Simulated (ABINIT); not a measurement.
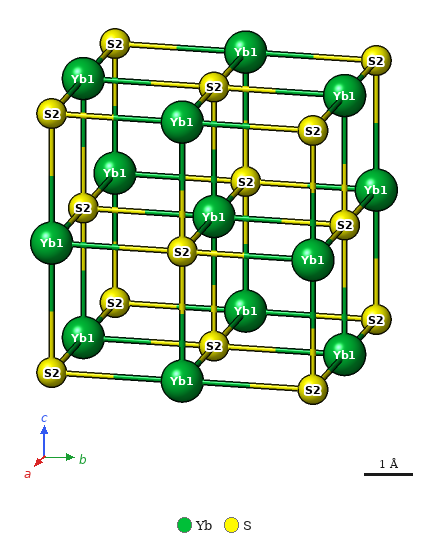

Fig. 1: The starting structure (ball-and-stick view of the cell 4 times as large as that of the calculation, set on its symmetry axes, seen slightly off an axis; atoms are numbered from 1 in the order of the input). An atom can appear more than once, as a periodic image. Near neighbours in the periodic cell (some may lie outside the picture): Yb has 6 S at 2.84 Å; S has 6 Yb at 2.84 Å.

## Geometry relaxation, with input and output: YbS (part 1 of 4)

The run: geometry relaxation of YbS (Fm-3m, 2 atoms in the cell). Method and program: Kohn-Sham DFT of a periodic cell, LDA, JTH PAW LDA v2.0, spin-polarised (ABINIT 10.8.3).

The structure derives from an entry of the Crystallography Open Database.

**Log**
```
.Version 10.8.3 of ABINIT
 Symmetries : space group Fm -3 m (#225); Bravais cF (face-center cubic)
================================================================================
 Values of the parameters that define the memory need of the present run
     intxc =       0    ionmov =       2      iscf =      17    lmnmax =      32
     lnmax =       8     mgfft =      36  mpssoang =       4    mqgrid =    3001
     natom =       2  nloc_mem =       2    nspden =       2   nspinor =       1
    nsppol =       2      nsym =      48    n1xccc =       1    ntypat =       2
    occopt =       3   xclevel =       1
       mpw =        1669          nfft =       46656          nkpt =          16
Pmy_natom=         1
 PAW method is used; the additional fine FFT grid is defined by:
   mgfftf=        48    nfftf =    110592
================================================================================
================================================================================

--------------------------------------------------------------------------------
------------- Echo of variables that govern the present computation ------------
--------------------------------------------------------------------------------
 -outvars: echo values of preprocessed input variables --------
            acell      7.5858240190E+00  7.5858240190E+00  7.5858240190E+00 Bohr
              amu      1.73040000E+02  3.20660000E+01
          chkprim           0
      chksymtnons           0
          dilatmx      1.08000000E+00
             ecut      2.00000000E+01 Hartree
           ecutsm      5.00000000E-01 Hartree
           ionmov           2
              ixc           7
         kptrlatt        6    0    0      0    6    0      0    0    6
          kptrlen      4.55149441E+01
            natom           2
            nband          23
            ngfft          36      36      36
          ngfftdg          48      48      48
             nkpt          16
           nspden           2
           nsppol           2
            nstep          80
             nsym          48
            ntime          50
           ntypat           2
           occopt           3
          optcell           2
        pawecutdg      4.00000000E+01 Hartree
           prtden           0
        prtebands           0
           prteig           0
            prtwf           0
            rprim      0.0000000000E+00  7.0710678120E-01  7.0710678120E-01
                       7.0710678120E-01  0.0000000000E+00  7.0710678120E-01
                       7.0710678120E-01  7.0710678120E-01  0.0000000000E+00
          spgroup         225
           spinat      0.0000000000E+00  0.0000000000E+00  1.0000000000E+00
                       0.0000000000E+00  0.0000000000E+00  0.0000000000E+00
           tolmxf      2.00000000E-05
           tolsym      1.00000000E-06
           tolvrs      1.00000000E-10
           tsmear      1.83747000E-03 Hartree
            typat      1  2
           useylm           1
           xangst      2.8384999981E+00  2.8384999981E+00  2.8384999981E+00
                       0.0000000000E+00  0.0000000000E+00  0.0000000000E+00
            xcart      5.3639876048E+00  5.3639876048E+00  5.3639876048E+00
                       0.0000000000E+00  0.0000000000E+00  0.0000000000E+00
             xred      5.0000000000E-01  5.0000000000E-01  5.0000000000E-01
                       0.0000000000E+00  0.0000000000E+00  0.0000000000E+00
            znucl       70.00000   16.00000

================================================================================

 chkinp: Checking input parameters for consistency.

================================================================================
== DATASET  1 ==================================================================

--- !DatasetInfo
iteration_state: {dtset: 1, }
dimensions: {natom: 2, nkpt: 16, mband: 23, nsppol: 2, nspinor: 1, nspden: 2, mpw: 1669, }
cutoff_energies: {ecut:  20.0, pawecutdg:  40.0, }
electrons: {nelect:   3.00000000E+01, charge:   0.00000000E+00, occopt:   3.00000000E+00, tsmear:   1.83747000E-03, }
meta: {optdriver: 0, ionmov: 2, optcell: 2, iscf: 17, paral_kgb: 0, }
...

 Exchange-correlation functional for the present dataset will be:
  LDA: Perdew-Wang 92 LSD fit to Ceperley-Alder data - ixc=7
  J.P.Perdew and Y.Wang, PRB 45, 13244 (1992)

 Real(R)+Recip(G) space primitive vectors, cartesian coordinates (Bohr,Bohr^-1):
 R(1)=  0.0000000  5.3639876  5.3639876  G(1)= -0.0932142  0.0932142  0.0932142
 R(2)=  5.3639876  0.0000000  5.3639876  G(2)=  0.0932142 -0.0932142  0.0932142
 R(3)=  5.3639876  5.3639876  0.0000000  G(3)=  0.0932142  0.0932142 -0.0932142
 Unit cell volume ucvol=  3.0866920E+02 bohr^3
 Angles (23,13,12)=  6.00000000E+01  6.00000000E+01  6.00000000E+01 degrees

 Coarse grid specifications (used for wave-functions):

 getcut: wavevector=  0.0000  0.0000  0.0000  ngfft=  36  36  36
         ecut(hartree)=     23.328   => boxcut(ratio)=   2.18271

 Fine grid specifications (used for densities):

 getcut: wavevector=  0.0000  0.0000  0.0000  ngfft=  48  48  48
         ecut(hartree)=     46.656   => boxcut(ratio)=   2.05788

--- Pseudopotential description ------------------------------------------------
- pspini: atom type   1  psp file is ./Yb.LDA_PW-JTH.xml
 Pseudopotential format is: paw10
 basis_size (lnmax)=  8 (lmn_size= 32), orbitals=   0   0   1   1   2   2   3   3
 Spheres core radius: rc_sph= 2.50225171
 Shapefunction is SIN type: shapef(r)=[sin(pi*r/rshp)/(pi*r/rshp)]**2
 Radius for shape functions =  2.30948513
 Compensation charge density is not taken into account in XC energy/potential

- pspini: atom type   2  psp file is ./S.LDA_PW-JTH.xml
 Pseudopotential format is: paw10
 basis_size (lnmax)=  4 (lmn_size=  8), orbitals=   0   0   1   1
 Spheres core radius: rc_sph= 1.90380259
 Shapefunction is SIN type: shapef(r)=[sin(pi*r/rshp)/(pi*r/rshp)]**2
 Radius for shape functions =  1.40128485
 Compensation charge density is not taken into account in XC energy/potential

   2.89557616E+03                                ecore*ucvol(ha*bohr**3)
--------------------------------------------------------------------------------

================================================================================

=== [ionmov= 2] Broyden-Fletcher-Goldfarb-Shanno method (forces)
================================================================================

--- Iteration: ( 1/50) Internal Cycle: (1/1)
--------------------------------------------------------------------------------

---SELF-CONSISTENT-FIELD CONVERGENCE--------------------------------------------

--- !BeginCycle
iteration_state: {dtset: 1, itime: 1, icycle: 1, }
solver: {iscf: 17, nstep: 80, nline: 4, wfoptalg: 10, }
tolerances: {tolvrs: 1.00E-10, }
...

     iter   Etot(hartree)      deltaE(h)  residm     nres2   difmagsph maxmagsph
 ETOT  1  -256.90863738915    -2.569E+02 1.067E+01 5.842E+02 5.175E-01 5.175E-01
 ETOT  2  -263.61019465780    -6.702E+00 1.862E-01 8.091E+02 3.302E-01 1.873E-01
 ETOT  3  -259.63700893632     3.973E+00 1.936E-01 2.017E+02 1.803E-01 6.999E-03
 ETOT  4  -259.28769650312     3.493E-01 1.177E-01 9.027E+01 8.487E-03 1.031E-02
 ETOT  5  -258.90029257623     3.874E-01 1.868E-01 1.850E+01 2.415E-03 1.225E-02
 ETOT  6  -258.95381974910    -5.353E-02 7.081E-02 2.239E+01 3.394E-03 9.118E-03
 ETOT  7  -258.98843783414    -3.462E-02 2.077E+00 1.619E+02 4.579E-02 5.491E-02
 ETOT  8  -258.93027598106     5.816E-02 3.682E-02 7.553E+01 1.220E-01 6.713E-02
 ETOT  9  -258.87568417684     5.459E-02 4.883E-02 1.254E+01 1.221E-01 5.494E-02
 ETOT 10  -258.86359662748     1.209E-02 6.241E-02 5.084E-01 1.299E-02 4.195E-02
 ETOT 11  -258.86978044634    -6.184E-03 3.786E-02 5.624E+00 1.191E-01 1.611E-01
 ETOT 12  -258.86808145012     1.699E-03 2.420E-02 3.967E+00 4.586E-02 2.070E-01
 ETOT 13  -258.86450980852     3.572E-03 5.665E-03 1.014E+00 8.470E-02 1.223E-01
 ETOT 14  -258.86526551795    -7.557E-04 1.579E-02 6.060E-01 6.808E-02 5.417E-02
 ETOT 15  -258.87018982662    -4.924E-03 6.701E-03 1.627E+00 3.325E-02 2.093E-02
 ETOT 16  -258.87188908336    -1.699E-03 1.187E-03 2.143E+00 5.615E-03 1.531E-02
 ETOT 17  -258.86982236846     2.067E-03 2.152E-03 1.508E+00 9.388E-03 2.470E-02
 ETOT 18  -258.87426972937    -4.447E-03 3.482E-03 2.443E+00 2.119E-02 3.507E-03
 ETOT 19  -258.87212024918     2.149E-03 7.554E-04 2.127E+00 3.251E-03 6.758E-03
 ETOT 20  -258.87001893082     2.101E-03 1.026E-03 1.725E+00 5.332E-03 1.209E-02
 ETOT 21  -258.86690299164     3.116E-03 2.953E-03 8.605E-01 1.018E-02 2.227E-02
 ETOT 22  -258.86494394618     1.959E-03 2.429E-02 5.496E-01 4.892E-03 2.716E-02
 ETOT 23  -258.86454113625     4.028E-04 9.508E-03 1.622E-01 2.205E-02 5.110E-03
 ETOT 24  -258.86422293067     3.182E-04 6.115E-04 1.016E-02 6.142E-03 1.032E-03
 ETOT 25  -258.86424987193    -2.694E-05 4.548E-04 4.117E-03 4.519E-04 5.799E-04
 ETOT 26  -258.86424384575     6.026E-06 5.932E-05 9.763E-04 1.110E-03 5.304E-04
 ETOT 27  -258.86424120824     2.638E-06 2.424E-04 1.133E-04 6.983E-04 1.680E-04
 ETOT 28  -258.86424124443    -3.619E-08 8.891E-05 1.636E-04 8.820E-04 7.140E-04
 ETOT 29  -258.86424090489     3.395E-07 1.653E-04 3.972E-05 1.002E-03 2.882E-04
 ETOT 30  -258.86424090828    -3.391E-09 7.032E-05 1.102E-05 2.297E-04 5.852E-05
 ETOT 31  -258.86424090844    -1.553E-10 1.412E-04 4.289E-07 1.774E-04 1.189E-04
 ETOT 32  -258.86424090854    -1.043E-10 6.289E-05 1.913E-07 6.963E-05 4.930E-05
 ETOT 33  -258.86424090848     6.588E-11 1.195E-04 1.257E-07 3.972E-05 9.579E-06
 ETOT 34  -258.86424090825     2.326E-10 5.875E-05 9.424E-09 4.761E-06 4.818E-06
 ETOT 35  -258.86424090830    -5.713E-11 9.800E-05 1.422E-09 4.480E-06 3.849E-07
 ETOT 36  -258.86424090830    -1.990E-12 5.302E-05 1.260E-10 1.582E-06 1.244E-06
 ETOT 37  -258.86424090830     2.387E-12 7.634E-05 5.296E-11 2.876E-07 9.562E-07

 At SCF step   37       nres2   =  5.30E-11 < tolvrs=  1.00E-10 =>converged.

 Cartesian components of stress tensor (hartree/bohr^3)
  sigma(1 1)=  2.75840146E-04  sigma(3 2)=  0.00000000E+00
  sigma(2 2)=  2.75840146E-04  sigma(3 1)=  0.00000000E+00
  sigma(3 3)=  2.75840146E-04  sigma(2 1)=  0.00000000E+00

--- !ResultsGS
iteration_state: {dtset: 1, itime: 1, icycle: 1, }
comment   : Summary of ground state results
lattice_vectors:
- [  0.0000000,   5.3639876,   5.3639876, ]
- [  5.3639876,   0.0000000,   5.3639876, ]
- [  5.3639876,   5.3639876,   0.0000000, ]
lattice_lengths: [   7.58582,    7.58582,    7.58582, ]
lattice_angles: [ 60.000,  60.000,  60.000, ] # degrees, (23, 13, 12)
lattice_volume:   3.0866920E+02
convergence: {deltae:  2.387E-12, res2:  5.296E-11, residm:  7.634E-05, diffor: null, }
etotal    :  -2.58864241E+02
entropy   :   0.00000000E+00
fermie    :   1.82440952E-01
cartesian_stress_tensor: # hartree/bohr^3
- [  2.75840146E-04,   0.00000000E+00,   0.00000000E+00, ]
- [  0.00000000E+00,   2.75840146E-04,   0.00000000E+00, ]
- [  0.00000000E+00,   0.00000000E+00,   2.75840146E-04, ]
pressure_GPa:  -8.1155E+00
xred      :
- [  5.0000E-01,   5.0000E-01,   5.0000E-01, Yb]
- [  0.0000E+00,   0.0000E+00,   0.0000E+00,  S]
cartesian_forces: # hartree/bohr
- [ -0.00000000E+00,  -0.00000000E+00,  -0.00000000E+00, ]
- [ -0.00000000E+00,  -0.00000000E+00,  -0.00000000E+00, ]
force_length_stats: {min:   0.00000000E+00, max:   0.00000000E+00, mean:   0.00000000E+00, }
...

 Integrated electronic and magnetization densities in atomic spheres:
 ------------------------------------------------------------------------------------------------------------
 Radius=ratsph(iatom), smearing ratsm=  0.0000. Diff(up-dn)=approximate z local magnetic moment.
    Atom    Radius    up_density   dn_density  Total(up+dn)  Diff(up-dn)
    1 Yb   2.50225    10.922900    10.922900     21.845800    -0.000001
    2  S   1.90380     1.799018     1.799019      3.598037    -0.000000
 ------------------------------------------------------------------------------------------------------------
  Sum:                12.721918    12.721919     25.443837    -0.000001
 Total magnetization (from the atomic spheres):               -0.000001
 Total magnetization (exact up - dn):                         -0.000001

---OUTPUT-----------------------------------------------------------------------

 Cartesian coordinates (xcart) [bohr]
  5.36398760482474E+00  5.36398760482474E+00  5.36398760482474E+00
  0.00000000000000E+00  0.00000000000000E+00  0.00000000000000E+00
 Reduced coordinates (xred)
  5.00000000000000E-01  5.00000000000000E-01  5.00000000000000E-01
  0.00000000000000E+00  0.00000000000000E+00  0.00000000000000E+00
 Cartesian forces (fcart) [Ha/bohr]; max,rms= 0.00000E+00 0.00000E+00 (free atoms)
 -0.00000000000000E+00 -0.00000000000000E+00 -0.00000000000000E+00
 -0.00000000000000E+00 -0.00000000000000E+00 -0.00000000000000E+00
 Gradient of E wrt nuclear positions in reduced coordinates (gred)
  0.00000000000000E+00  0.00000000000000E+00  0.00000000000000E+00
  0.00000000000000E+00  0.00000000000000E+00  0.00000000000000E+00
 Scale of Primitive Cell (acell) [bohr]
  7.58582401900000E+00  7.58582401900000E+00  7.58582401900000E+00
 Real space primitive translations (rprimd) [bohr]
  0.00000000000000E+00  5.36398760482474E+00  5.36398760482474E+00
  5.36398760482474E+00  0.00000000000000E+00  5.36398760482474E+00
  5.36398760482474E+00  5.36398760482474E+00  0.00000000000000E+00
 Unitary Cell Volume (ucvol) [Bohr^3]=  3.08669197252161E+02
 Angles (23,13,12)= [degrees]
  6.00000000000000E+01  6.00000000000000E+01  6.00000000000000E+01
 Lengths [Bohr]
  7.58582401914432E+00  7.58582401914432E+00  7.58582401914432E+00
 Stress tensor in cartesian coordinates (strten) [Ha/bohr^3]
  2.75840146397869E-04  0.00000000000000E+00  0.00000000000000E+00
  0.00000000000000E+00  2.75840146397865E-04  0.00000000000000E+00
  0.00000000000000E+00  0.00000000000000E+00  2.75840146397845E-04
 Total energy (etotal) [Ha]= -2.58864240908302E+02

--- Iteration: ( 2/50) Internal Cycle: (1/1)
--------------------------------------------------------------------------------

---SELF-CONSISTENT-FIELD CONVERGENCE--------------------------------------------

--- !BeginCycle
iteration_state: {dtset: 1, itime: 2, icycle: 1, }
solver: {iscf: 17, nstep: 80, nline: 4, wfoptalg: 10, }
tolerances: {tolvrs: 1.00E-10, }
...
```

Time and hardware: a run of the LDA cell relaxation behind this (2 atoms in its input) needed 2.7 min on 4 MPI ranks of Intel Xeon Platinum 8375C (Ice Lake). Launch command: `mpirun --bind-to none -np 4 abinit run.abi > log 2>&1`. The host was shared with other jobs.
